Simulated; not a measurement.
```
Gd Tl
1.0
     0.00000   -3.81356   -3.81356
     0.00000   -3.81356    3.81356
    -3.81356    0.00000    0.00000
Gd Tl
2 2
Direct
  0.00000 0.00000 0.00000
  0.50000 0.50000 0.00000
  0.50000 0.00000 0.50000
  0.00000 0.50000 0.50000
```

Space group Pm-3m (the run itself found P4/mmm); a cell that goes back to a database of computed crystals (as listed there, or changed since), not necessarily the ambient phase; the SCF solution may not be the lowest one; the program warned that another magnetic order may lie lower; spin-polarised.

All numbers below come from an electronic-structure code, DFT, PBE, PAW with the program's default frozen-core files, scalar-relativistic.

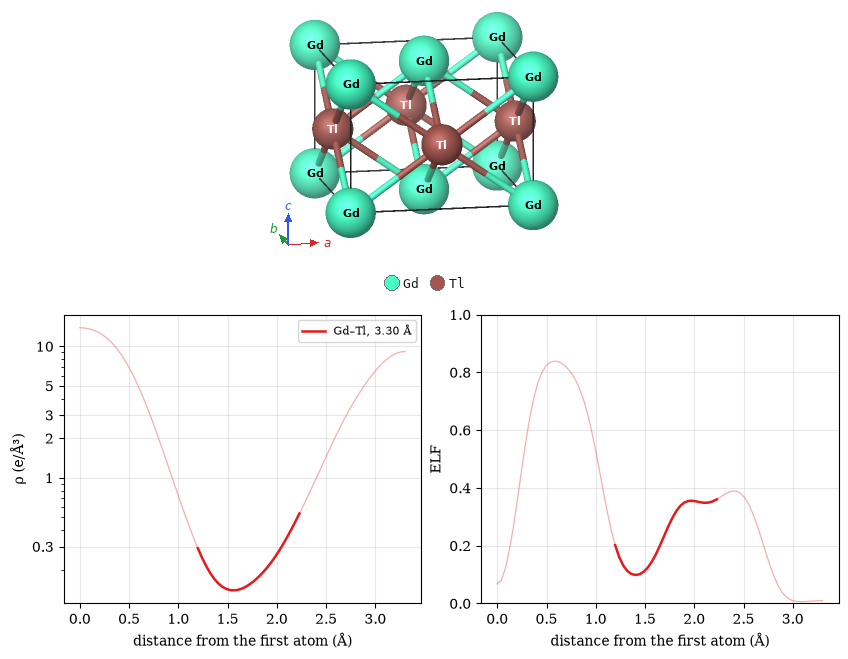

GdTl. Valence pseudo-density and ELF along straight lines between neighbouring atoms. Thin, pale parts lie inside the atomic spheres. The structure is drawn too.

Core electrons are frozen (PAW), and the valence fields are smoothed inside the atomic spheres.

Question: What can be read from the curves?

Answer: Gd–Tl (3.30 Å): the density is about 0.14 e/Å³ at the midpoint; the ELF is about 0.20 at the midpoint and 0.10 at its lowest between the atoms (no shared electron pair shows on this line).

Timing: the run behind this (4 atoms in its input) took 3.1 s on 2 threads of AMD EPYC 9B45 (Zen 5), with a peak memory of 0.6 GiB. Launch command: `dft run input.yaml --threads 2 --pin off --max-ram 6144MiB --backend cpu --events-out ev --progress --plain --runs-dir out`. The host was shared, and the program was a development build.
